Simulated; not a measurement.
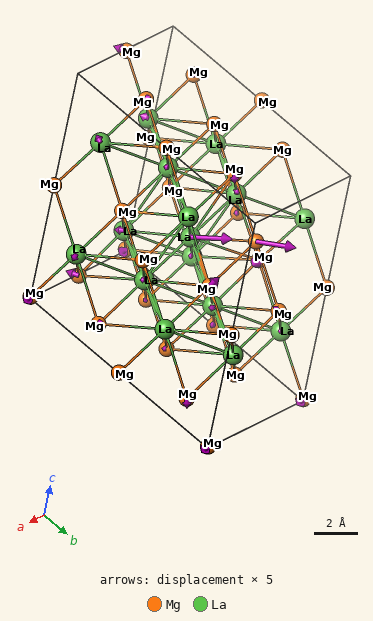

This is a relaxation of a defect cell of composition LaMg. The starting structure is drawn; purple arrows show the displacements, magnified 5 times.

Style: ball-and-stick. Shown: the cell of the calculation (origin shifted), slightly off an axis.

Atoms near the defect were shaken at random by about 0.03 Å in each direction, so part of the fall in energy undoes that.

Level of theory: DFT PBE, scalar-relativistic, plane waves, PAW. Settings: plane-wave cutoff 420 eV; k-point mesh 3 × 3 × 3; occupations gaussian; smearing width 0.05 eV; no spin polarisation; atoms relaxed in a fixed cell; force threshold 0.03 eV/Å; at most 40 steps.

What did the optimiser do to the structure, and how much energy did it gain?

Answer. The energy falls by 0.327 eV per cell of the calculation in 5 accepted moves (6 points after the start). The largest force component goes from 0.35 to 0.01 eV/Å. 1 step only repeated the SCF at the same geometry. The largest move is that of a La atom, 0.44 Å along [1 3 2]. By element the largest moves are La 0.44 Å, Mg 0.41 Å. The cell doesn't change. Among the contacts that change: La–La 3.443 → 3.984 Å, La–Mg 4.035 → 3.676 Å, Mg–Mg 3.467 → 3.112 Å, La–Mg 3.953 → 3.607 Å.

The PBE relaxation behind this (32 atoms in its input) took 9.1 min (wall time) on 8 threads of Arm Neoverse V2, with a peak memory of 7.7 GiB. Command: `dft run input.yaml --threads 8 --pin off --max-ram 14336MiB --backend cpu --events-out ev --progress --plain --runs-dir out`. The host was shared, so the time is rough. The program was a development build.
